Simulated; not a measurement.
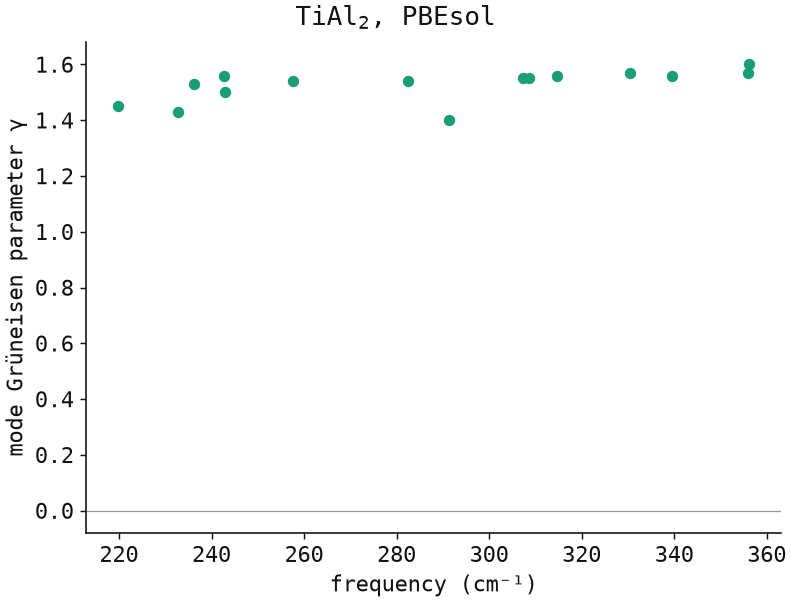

The figure shows the mode Grüneisen parameters against frequency for TiAl₂, space group Cmmm (No. 65).

The given structure:
```yaml
crystal:
  lattice:
    - [1.95361, -6.03121, 0.00000]
    - [1.95361, 6.03121, 0.00000]
    - [0.00000, 0.00000, 3.96782]
  atoms:
    - { symbol: Ti, position: [0.65629, 0.34371, 0.00000] }
    - { symbol: Ti, position: [0.34371, 0.65629, 0.00000] }
    - { symbol: Al, position: [0.00000, 0.00000, 0.00000] }
    - { symbol: Al, position: [0.82714, 0.17286, 0.50000] }
    - { symbol: Al, position: [0.17286, 0.82714, 0.50000] }
    - { symbol: Al, position: [0.50000, 0.50000, 0.50000] }
```

How it was computed, with an electronic-structure code: mode Grüneisen parameters, minus d ln(frequency) over d ln(volume), from cells at 0.98 and 1.02 times the rest volume with shape and atoms relaxed, modes matched by rank; plane waves with PAW datasets, Γ-centred k mesh. Level: PBEsol, no spin polarisation.

```csv
setting,value
wave cutoff,420 eV
k mesh,10×10×10
occupations,Fermi–Dirac
smearing width,0.15 eV
phonon method,linear response
q mesh,1×1×1
```

Q: What range do the mode Grüneisen parameters cover, and does any mode soften under pressure?

A: They run from 1.40 to 1.60; none is negative, so every mode shown stiffens under compression.

Keep in mind: bands taken in; metal sensitive to the k mesh.

Wall times: PBEsol fixed-volume relaxation (2 runs, 6 atoms), 26 to 27 s each; PBEsol cell relaxation (6 atoms), 28 s; PBEsol phonon run (3 runs), 2.7 to 5.6 min each. They ran on 2 threads of Intel Xeon 6975P-C (Granite Rapids) or Intel Xeon Platinum 8259CL (Skylake/Cascade Lake). Each time covers all that its run computed. The hosts were shared, so the times are rough. The program was a development build.
